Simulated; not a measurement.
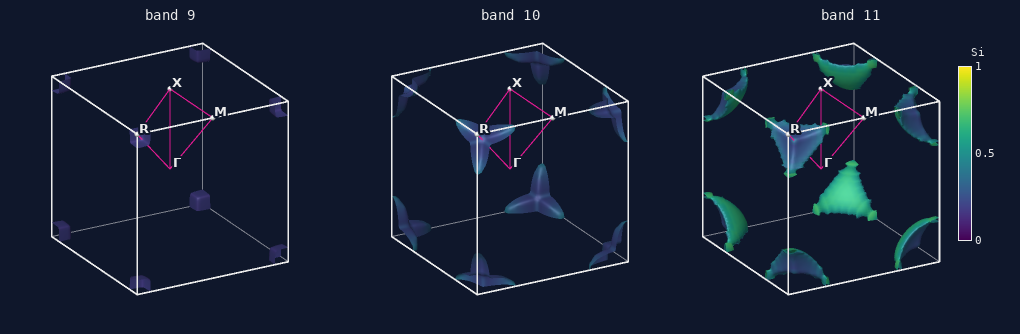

Fermi surface of SiOs (space group Pm-3m, No. 221), coloured by the weight of the states on Si (Voronoi cells).

Theory: DFT PBE, scalar-relativistic, plane waves, PAW; levels and slopes on a dense k mesh at the converged density. No spin polarisation. k mesh for the levels: 34×34×34. Unrelaxed database geometry (residual pressure 6 GPa). The cell comes from a database of computed structures, not from a measurement.

On which elements do the states at the Fermi level lie?

Answer. Band 9: Os (81 %) and Si (19 %). Band 10: Os (73 %) and Si (27 %). Band 11: Os (52 %) and Si (48 %).

Spin-orbit coupling is left out; with Os it can split, shift or remove sheets.

Time and hardware: the run behind this (2 atoms in its input) needed 17 s (wall time) on one thread of Arm Neoverse V2, with a peak memory of 0.46 GiB. The host was shared, so the time is rough. The program was a development build.
